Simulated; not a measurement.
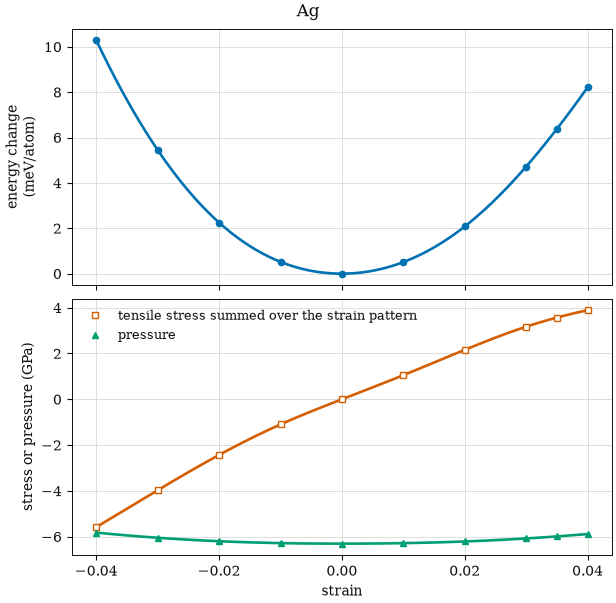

Method: homogeneous strain of a crystal along one Voigt pattern with engineering shear, fractional coordinates fixed, by plane-wave density functional theory with PAW datasets, free energies less that of the undisturbed cell, pressure positive in compression; scalar-relativistic. Level: PBEsol, no spin polarisation.

| setting | value |
| --- | --- |
| wave cutoff | 420 eV |
| k mesh | 18×18×10 |
| occupations | Gaussian |
| smearing width | 0.15 eV |
| k shift | (0, 0, 0) (mesh steps) |
| start | as given |
| strain pattern | (1, -1, 0, 0, 0, 0) (xx yy zz yz xz xy with engineering shear) |

Starting cell:
```xyz
2
Lattice="2.9300 0.0000 0.0000 -1.4650 2.5375 0.0000 0.0000 0.0000 4.7900" Properties=species:S:1:pos:R:3 pbc="T T T"
Ag    0.0000    1.6916    1.1975
Ag    1.4650    0.8458    3.5925
```

Figure. Energy change, tensile stress summed over the strain pattern and pressure against strain for Ag, space group P6_3/mmc (No. 194).

The energy rises on both sides of the starting structure, which is therefore a minimum along this path. The energy change is 10.29 meV/atom at strain −0.040 and 8.21 meV/atom at 0.040; the lowest computed point is at strain 0.000 (0.00 meV/atom), and no other minimum shows. The tensile stress summed over the strain pattern rises from −5.581 GPa at strain −0.040 to 3.891 GPa at 0.040, and changes sign near 0.000. The pressure goes from −5.824 GPa at strain −0.040 to −5.886 GPa at 0.040, not monotonically, with a low of −6.306 GPa at 0.000. The slope of tensile stress is 114 GPa.

Limits of the calculation: reference crystal is not relaxed.

Time and hardware: 10 of the runs behind this (PBEsol single point; inputs of 2 atoms) took 3.4 to 46 s of wall time each (median 32 s), on one thread of Intel Xeon 6975P-C (Granite Rapids) or Intel Xeon at 2.5 GHz (Skylake/Cascade Lake). Launch command: `dft run input.yaml --threads 1 --pin off --max-ram 2560MiB --backend cpu --events-out ev --progress --plain --runs-dir out`. The hosts were shared, so the times are rough. The program was a development build.
